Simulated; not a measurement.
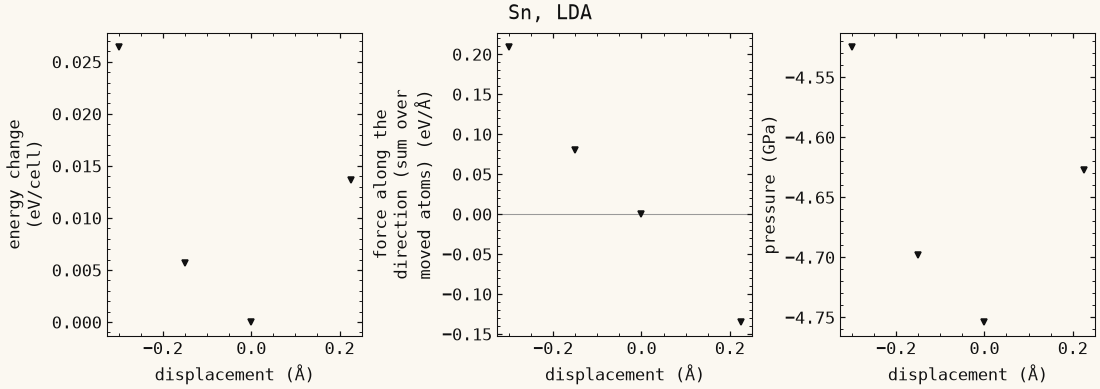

The figure shows the energy change, force along the direction (sum over moved atoms) and pressure against displacement for Sn, space group Immm (No. 71).

Starting cell:
```
CELL_PARAMETERS angstrom
-3.45308 3.55109 -4.67668
-3.45308 -3.55109 4.67668
3.45308 3.55109 4.67668
ATOMIC_POSITIONS crystal
Sn 0.50000 0.50000 0.00000
Sn 0.50000 0.00000 0.00000
Sn 0.00000 0.50000 0.00000
Sn 0.00000 0.00000 0.00000
Sn 0.50000 0.50000 0.50000
Sn 0.50000 0.00000 0.50000
Sn 0.00000 0.50000 0.50000
Sn 0.00000 0.00000 0.50000
```

How it was computed, with an electronic-structure code: one atom of a crystal moved along a line, all else fixed, by plane-wave density functional theory with PAW datasets, free energies less that of the undisturbed cell, pressure positive in compression; scalar-relativistic. Level: LDA, no spin polarisation.

- wave cutoff: 420 eV
- k mesh: 10×10×10
- occupations: Gaussian
- smearing width: 0.15 eV
- k shift: (0, 0, 0) (mesh steps)
- start: as given
- moved atom: 1
- direction: (0.7071, 0.7071, 0) (Cartesian unit vector)

The point at displacement 0.075 Å is left out of the plot. What does the calculation give there?

```
displacement (Å)  energy change (eV/cell)  force along the direction (sum over moved atoms) (eV/Å)  pressure (GPa)
           0.075                   0.0014                                                  -0.0366          -4.740
```

Limits of the calculation: reference crystal is not relaxed.

Timing: 5 of the runs behind this (LDA single point; inputs of 8 atoms) took 30 to 70 s of wall time each (median 50 s), on 2 threads of AMD EPYC 9R45 (Zen 5). Launch command: `dft run input.yaml --threads 2 --pin off --max-ram 5120MiB --backend cpu --events-out ev --progress --plain --runs-dir out`. The hosts were shared with other jobs. The program was a development build.
